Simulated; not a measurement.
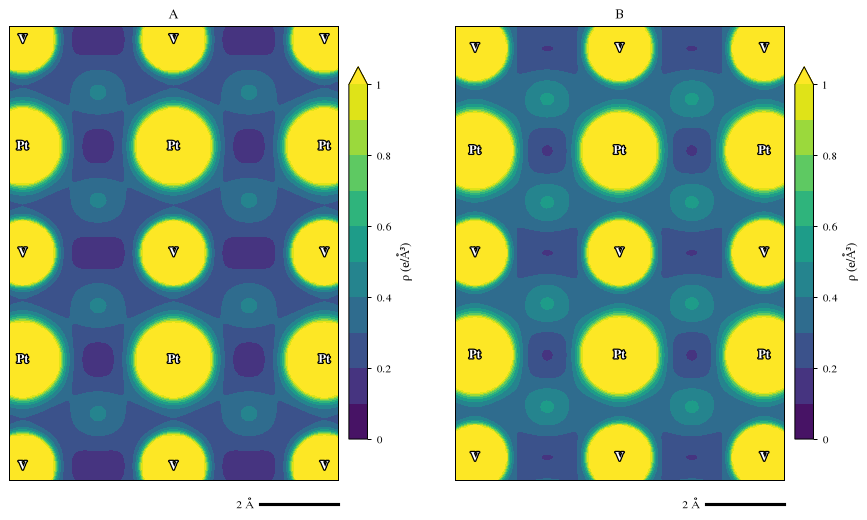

VPt$_{3}$. The valence electron density of two cells that differ in size, on the (110) plane of each (indices in the axes of the calculation cell), at one length scale and on one colour scale: A has 14.5 Å³ an atom and B 12.7.

Space group Pm-3m; spin-polarised.

All numbers below come from an electronic-structure code, DFT PBEsol, scalar-relativistic, plane waves, PAW.

In a PAW calculation such maps are meaningful between the atoms, not at the nuclei.

> What changes from the larger cell to the smaller?

From the larger cell to the smaller, V–Pt goes from 2.74 to 2.62 Å, and the density at its midpoint from 0.33 to 0.4 e/Å³; the pressure goes from 0.0 to 48 GPa; the largest moment (V) goes from 1.4 to 1.2 μB.

Time and hardware: of two timed runs behind this (inputs of 4 atoms), the shorter needed 39 s of wall time and the longer 1.7 min, on one thread of Arm Neoverse V1. The hosts were shared, and the program was a development build.
